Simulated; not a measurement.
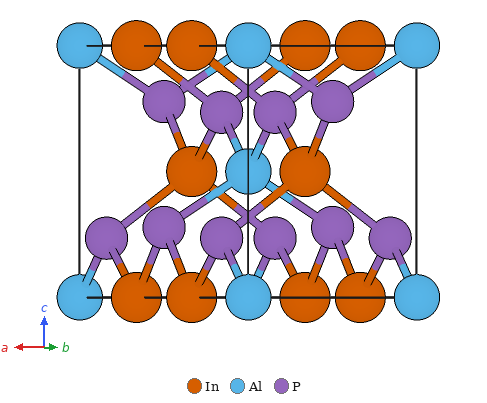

Ball-and-stick representation of a periodic structure, projected along [110]. The lines enclose the conventional unit cell; boundary atoms appear with their images.

The box has a = 4.10 Å, b = 12.30 Å, c = 5.81 Å, α = 90.00°, β = 90.00°, γ = 90.00°.

Bonds shown: Al–P up to 2.96 Å, In–P up to 3.23 Å (cut-off distances).

The composition is AlIn2P3.

Question: What lattice type does the structure have?

Answer: Body-centred orthorhombic.

Question: What lies around Al?

Answer: Four P in a tetrahedral arrangement at about 2.4 Å.

Question: Describe the environment of the In atoms.

Answer: Each In has four P in a tetrahedral arrangement at about 2.6 Å.

Question: What is the topology of the bonding, in broad terms?

Answer: The bonds build a three-dimensional framework.

Provenance: a structure listed in the Materials Project, with elements exchanged, so it need not be a known form of the compound. What is shown is the relaxed result from DFT PBE, scalar-relativistic, plane waves, PAW.

Run time: the PBE cell relaxation behind this (6 atoms in its input) took 4.6 min (wall time) on one thread of Intel Xeon Platinum 8488C (Sapphire Rapids), with a peak memory of 0.83 GiB. The host was shared, and the program was a development build.
